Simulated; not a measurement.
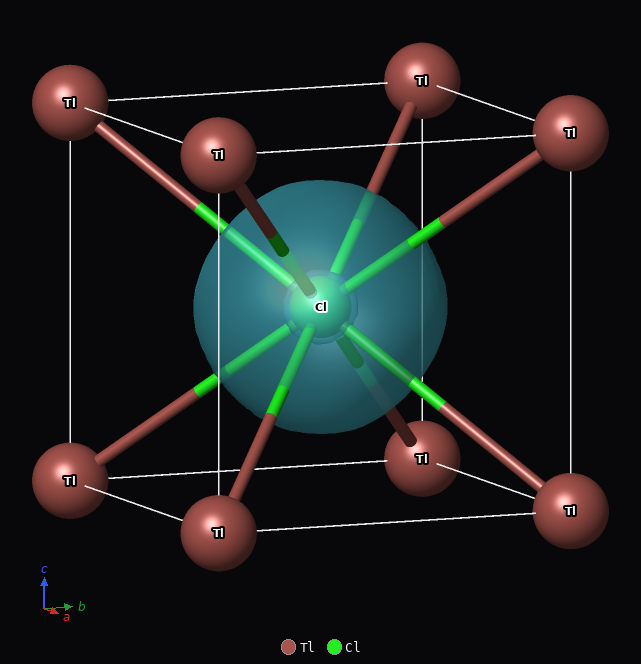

Figure. TlCl. Isosurface of the ELF at 0.65 (cyan), seen slightly off an axis. Only the valence region is drawn (cores and ρ < 0.01 e/Å³ removed). Sticks mark near contacts.

Space group Pm-3m.

Computed with DFT PBEsol+D3(BJ), scalar-relativistic, plane waves, PAW.

Where are the electrons localised?

Answer. The surface consists of one region wrapped around Cl (its valence shell), counted in one cell of 2 atoms. Any copies at cell faces, edges or corners count once. Along the contacts the grid gives the following. Tl–Cl (3.21 Å): the ELF is about 0.10 at the midpoint: no localised pair shows between them.

Does the calculation give a band gap?

Answer. It is gapped, with a Kohn–Sham gap of 1.7 eV on the k-point mesh, an upper bound to the gap of this method.

The PBEsol+D3(BJ) cell relaxation behind this (2 atoms in its input) took 21 s of wall time on one thread of Arm Neoverse N1, with a peak memory of 0.32 GiB. The host was shared with other jobs. The program was a development build.
